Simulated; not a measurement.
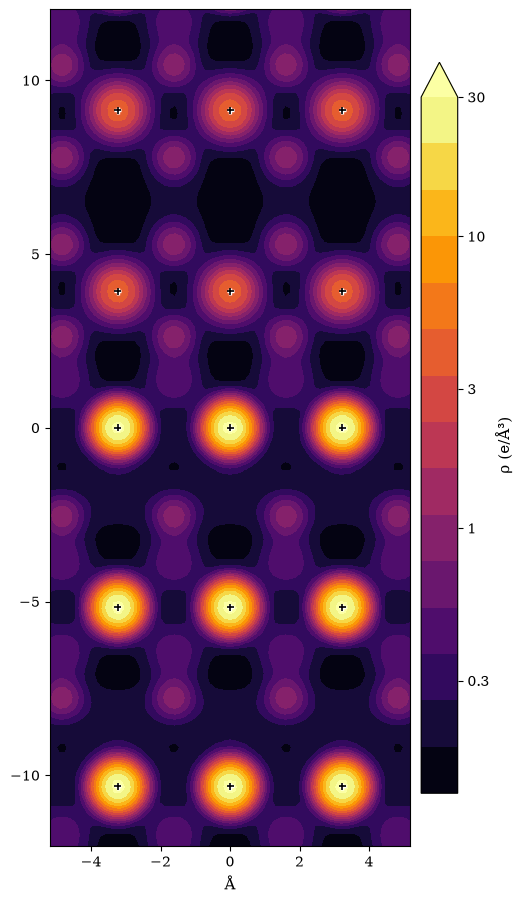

The valence pseudo-density on a plane through atoms (crosses mark nuclei in the plane).

Computed with DFT PBE, scalar-relativistic, plane waves, PAW.

Candidates:
A. Hf3N2, a = 3.23 Å, b = 3.23 Å, c = 23.38 Å, α = 90.00°, β = 90.00°, γ = 120.00°. Space group R-3m; a structure from a database of computed crystals, not necessarily the ambient phase.
B. MoIr (slab), a = 2.77 Å, b = 4.84 Å, c = 26.14 Å, α = 90.00°, β = 90.00°, γ = 90.00°. Computed without spin polarisation.

> Which system is this?

Candidate A: Hf3N2 on the (010) plane of the conventional cell, which holds Hf and N. Hf–Hf (3.23 Å): ρ at the midpoint is about 0.18 e/Å³.

Of two timed runs behind this (PBE single point), the shorter took 27 s of wall time and the longer 3.3 min, on 4 to 8 threads of Arm Neoverse N1 or Arm Neoverse V1. Shared hosts; development build.
